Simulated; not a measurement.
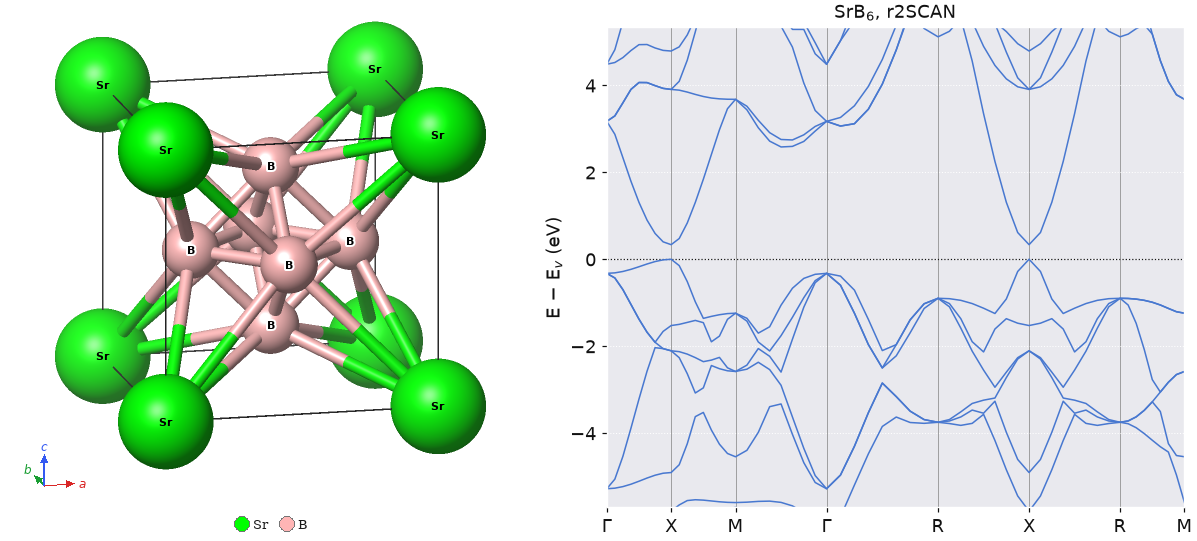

Write a caption that states what the plot shows.

Band structure of SrB₆, space group Pm-3m (No. 221), 7 atoms in the cell, a database entry, rescaled, beside the structure. Method: DFT with r2SCAN, PAW plane waves, no spin polarisation, 6×6×6 k mesh, 500 eV cutoff, Fermi-Dirac smearing of 0.059 eV. Energies are counted from the top of the valence band. The path runs straight from each named point to the next.

A semiconductor. The gap along this path is 0.34 eV and direct: both edges lie at X. The top valence level at X is a single band, not degenerate (spin aside). The direct gaps are 4.92 eV at M, 6.02 eV at R and 0.34 eV at X.

The atoms aren't at rest in this cell (largest force 0.5 eV/Å), so the relaxed material can differ. The cell is at −6 GPa in this functional.

Time and hardware: the run behind this (7 atoms in its input) needed 51 s of wall time on one thread (processor not recorded). The program was a development build.
